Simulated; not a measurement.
Cell and atoms:

```xyz
6
Lattice="3.1147 0.0000 0.0000 -1.5574 2.6974 0.0000 0.0000 0.0000 11.8943" Properties=species:S:1:pos:R:3 pbc="T T T"
W     0.0000    1.7983    8.9187
W     1.5574    0.8991    2.9756
S     0.0000    1.7983    1.4016
S     1.5574    0.8991    7.3448
S     0.0000    1.7983    4.5495
S     1.5574    0.8991   10.4926
```

> Describe what this structure looks like.

It has the composition WS2. Within 0.01 Å the space group is P6_3/mmc (No. 194), primitive hexagonal: 2H molybdenite (MoS₂) type. Counting shared atoms by their share gives 2 W, 4 S, or 6 atoms. The W atoms are each bonded to six S in a trigonal prismatic arrangement at 2.39 Å. About every S there are three W in a trigonal pyramidal arrangement at 2.39 Å. Some metal-metal contacts may not be counted. The contacts within bonding distance build WS2 layers parallel to (001).

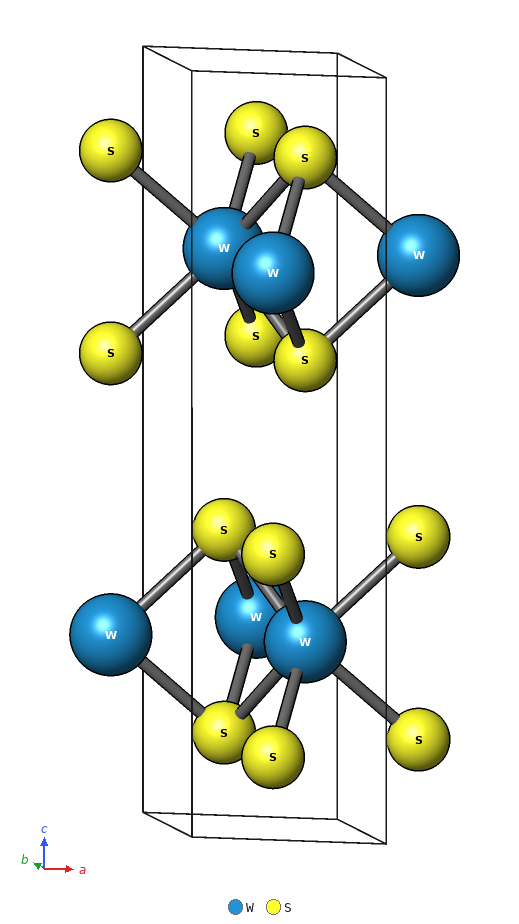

Shown here is a ball-and-stick view of the crystal, taken slightly off an axis. Thin lines show the unit cell, with boundary atoms drawn in all their periodic places. Bonded neighbours in the next cells are drawn too. Colours: tungsten blue, sulfur yellow.

The structure was taken from a structure listed in the Materials Project. Later steps of the study changed the cell or its atoms. The atoms were relaxed in a fixed cell with DFT PBEsol+D3(BJ), scalar-relativistic, plane waves, PAW.

Timing: the PBEsol+D3(BJ) relaxation behind this (6 atoms in its input) took 53 s (wall time) on one thread of Arm Neoverse V1, with a peak memory of 0.46 GiB. Launch command: `dft run input.yaml --threads 1 --pin off --max-ram 2560MiB --backend cpu --events-out ev --progress --plain --runs-dir out`. The host was shared, and the program was a development build.
